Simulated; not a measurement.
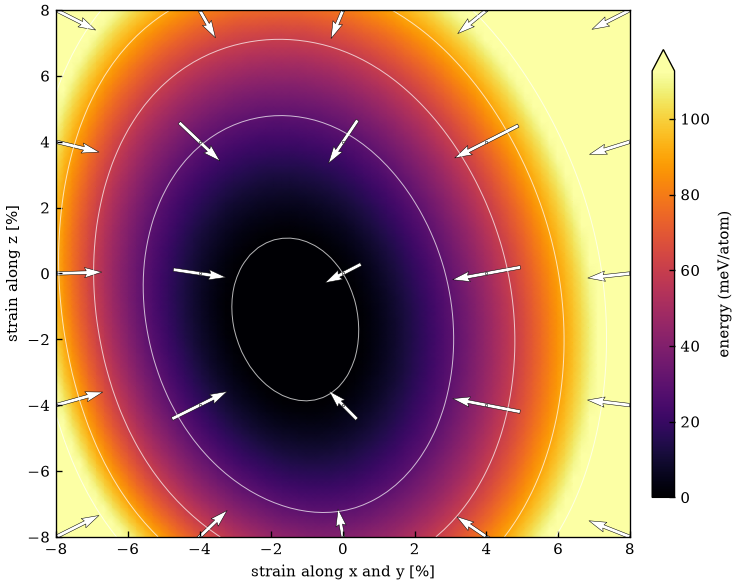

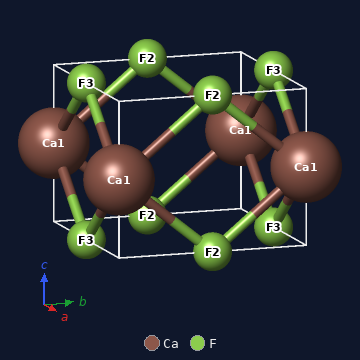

Energy landscape of CaF2 (P4/mmm, No. 123; 3 atoms in the cell). The cell is strained homogeneously, by one strain along x and y and another along z, with fractional coordinates fixed (x along [1 0 0], z along [0 0 1] of the conventional cell). Coordinates scanned: (1) strain along x and y; (2) strain along z. Grid: 5 × 5 points. Energies are in meV/atom, from the lowest grid point. The reference cell is the one listed in the database, not relaxed at this level. The calculation used an electronic-structure code, DFT r2SCAN, scalar-relativistic, plane waves, PAW. Settings: cutoff 500 eV, k-mesh 6×6×8 in the order of the run's cell vectors, gaussian smearing 0.05 eV, no spin polarisation.

Drawn: a smooth colour map with a few white contour lines, dots at the grid points, arrows along the force (downhill), their lengths compressed, one colour for all values above the top of the scale. Between grid points the surface is interpolated. The second picture is the structure at the lowest point

**Where are the wells?**

The lowest grid point is at strain along x and y = 0 %, strain along z = 0 %. The bottom of the well lies between grid points, at about strain along x and y = −1 %, strain along z = −1 %, about 6.2 meV/atom lower on the interpolated surface. No other kind of well shows on this grid. The highest grid point, strain along x and y = 8 %, strain along z = 8 %, lies 213 meV/atom above the lowest. Round the minimum the two coordinates are weakly coupled (coupling 0.14 in units of the two stiffnesses). The gap on the k-mesh is 5.8 eV at the lowest point and runs from 4.5 to 5.9 eV over the map.
